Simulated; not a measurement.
System: HfO₂, space group P4_2/nmc (No. 137).

The given structure:
```xyz
6
Lattice="3.6043 0.0000 0.0000 0.0000 3.6043 0.0000 0.0000 0.0000 5.2640" Properties=species:S:1:pos:R:3 pbc="T T T"
Hf    1.8022    1.8022    2.6320
Hf    0.0000    0.0000    0.0000
O     0.0000    1.8022    3.6493
O     1.8022    0.0000    4.2467
O     1.8022    0.0000    1.6147
O     0.0000    1.8022    1.0173
```

Computed with an electronic-structure code: homogeneous strain of a crystal along one Voigt pattern with engineering shear, fractional coordinates fixed, by plane-wave density functional theory with PAW datasets, free energies less that of the undisturbed cell; scalar-relativistic. Level: PBE, no spin polarisation.

wave cutoff 420 eV; k mesh 6×6×4; occupations Gaussian; smearing width 0.05 eV; k shift (0, 0, 0) (mesh steps); start relaxed; strain pattern (0, 0, 1, 0, 0, 0) (xx yy zz yz xz xy with engineering shear).

Describe the result: the energy change and tensile stress summed over the strain pattern against strain. The strain takes the values −0.1500, −0.1125, −0.0750, −0.0375, 0.0000, 0.0375, 0.0750, 0.1125, 0.1312, 0.1500.

The energy rises on both sides of the starting structure, which is therefore the lowest of these points. The energy change is 430 meV/atom at strain −0.1500 and 255 meV/atom at 0.1500; the lowest computed point is at strain 0.0000 (0 meV/atom), in a single well. The tensile stress summed over the strain pattern rises from −94 GPa at strain −0.1500 to 43 GPa at 0.1500, and changes sign near 0.000. The slope of stress against strain at the start, which at zero pressure is the clamped-ion constant C33, is 402 GPa.

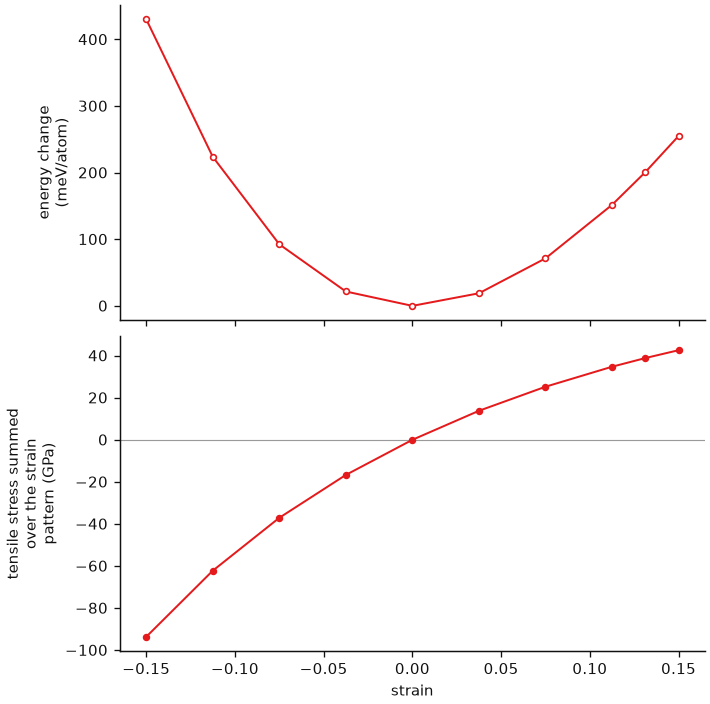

Cost: 10 of the runs behind this (PBE single point; inputs of 6 atoms) needed 3.8 to 5.3 s of wall time each (median 4.6 s), on one thread of Arm Neoverse V2. Launch command: `dft run input.yaml --threads 1 --pin off --max-ram 2560MiB --backend cpu --events-out ev --progress --plain --runs-dir out`. The hosts were shared, so the times are rough. The program was a development build.
